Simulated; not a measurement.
# NaLaS$_{2}$: what the fields show

The calculation's input:

```
crystal:
  lattice:
    - [2.1123691411, 1.2195768923, 6.6156081904]
    - [-2.1123691411, 1.2195768923, 6.6156081904]
    - [0.0, -2.4391537845, 6.6156081904]
  atoms:
    - { symbol: Na, position: [0.5, 0.5, 0.5] }
    - { symbol: La, position: [0.0, 0.0, 0.0] }
    - { symbol: S, position: [0.745571347, 0.745571347, 0.745571347] }
    - { symbol: S, position: [0.254428653, 0.254428653, 0.254428653] }
kpoints:
  mp_grid: { grid: [8, 8, 8] }
  band_path:
    path:
      - [0.0, 0.0, 0.0]
      - [0.5, 0.5, 0.5]
      - [0.8106771076, 0.1893228924, 0.5]
      - [0.5, -0.1893228924, 0.1893228924]
      - [0.5, 0.0, 0.0]
      - [0.3446614462, -0.3446614462, 0.0]
      - [0.6553385538, 0.0, 0.3446614462]
      - [0.5, 0.0, 0.5]
      - [-0.083333, 0.0, 0.083333]
      - [0.0, 0.5, 0.5]
    npoints: 1
hamiltonian:
  xc: pbe
scf:
  occupations: { method: fermi_dirac, width: 0.02 }
  n_extra_bands: 5
output:
  forces: true
  stress: true
  eigenvalues: true
  write_density: true
  write_potential: true
  elf: true
  volumetric_format: npy
```

Run with:

```sh
dft run input.yaml --threads 4 --pin off --max-ram 4608MiB --backend cpu --events-out ev --progress --plain --runs-dir out
```

Below, planes, directions and counts refer to the conventional cell (a = 4.22 Å, b = 4.22 Å, c = 19.85 Å, α = 90.00°, β = 90.00°, γ = 120.00°).

Space group R-3m; a cell that goes back to a database of computed crystals (as listed there, or changed since), not necessarily the ambient phase; started from the database structure prototype, which need not be the ambient phase.

Computed with an electronic-structure code, DFT, PBE, plane waves, PAW.

The density is the valence pseudo-density of a PAW calculation; it isn't the true density close to the nuclei.

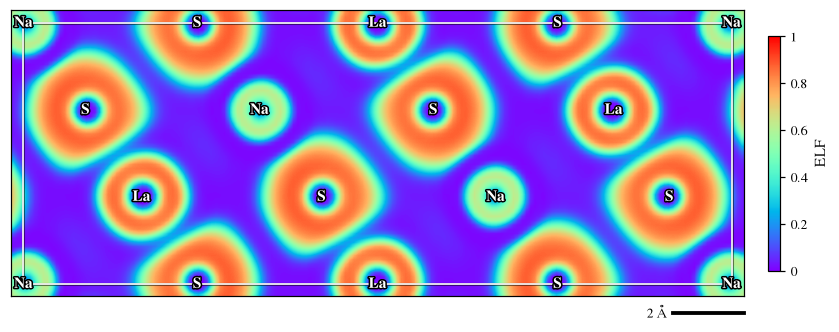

Figure 1. Electron localisation function on the (110) plane of the conventional cell.

### Describe what can be read from this map.

Atoms in the plane: Na, La and S. La–S (2.90 Å): the ELF peaks at about 0.85 in the valence shell of S, 0.8 Å from its nucleus, and drops to about 0.20 between the two atoms: a largely ionic contact. Na–S (3.00 Å): the ELF peaks at about 0.85 in the valence shell of S, 0.9 Å from its nucleus, and falls to about 0 next to Na; a largely ionic contact. The features right at Na and La lie inside the PAW spheres, where the map follows smoothed inner orbitals and isn't to be read closely.

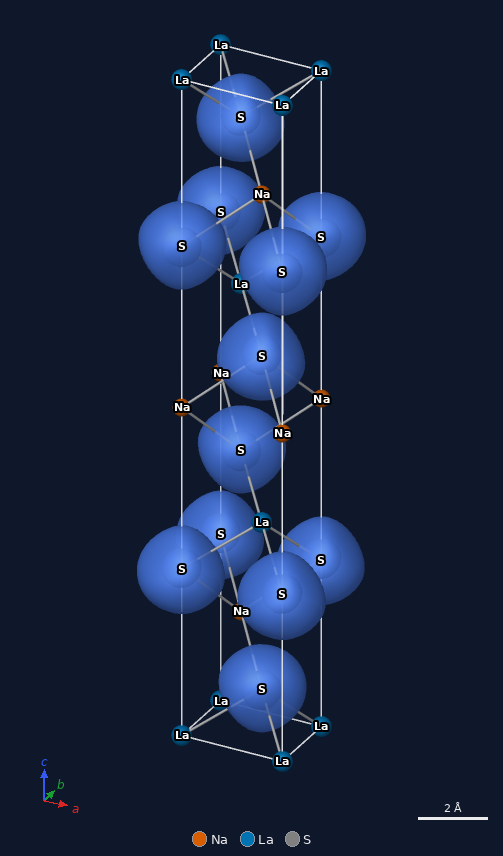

Figure 2. Isosurface of the ELF at 0.75 (blue), seen slightly off an axis. Only the valence region is drawn (cores and ρ < 0.01 e/Å³ removed). Sticks mark near contacts.

### Identify the bonds, lone pairs and shells in this picture.

The ELF exceeds this value in six regions wrapped around S (the valence shell of each), counted in one cell of 12 atoms. Regions shared between cells count once.

### Metal or insulator at this level of theory?

It is gapped, with a Kohn–Sham gap of 2.6 eV at the computed k-points, an upper bound to the gap of this method.

The PBE single point behind this (4 atoms in its input) took 2.7 s of wall time on 4 threads of Arm Neoverse V2, with a peak memory of 0.48 GiB. The host was shared, and the program was a development build.
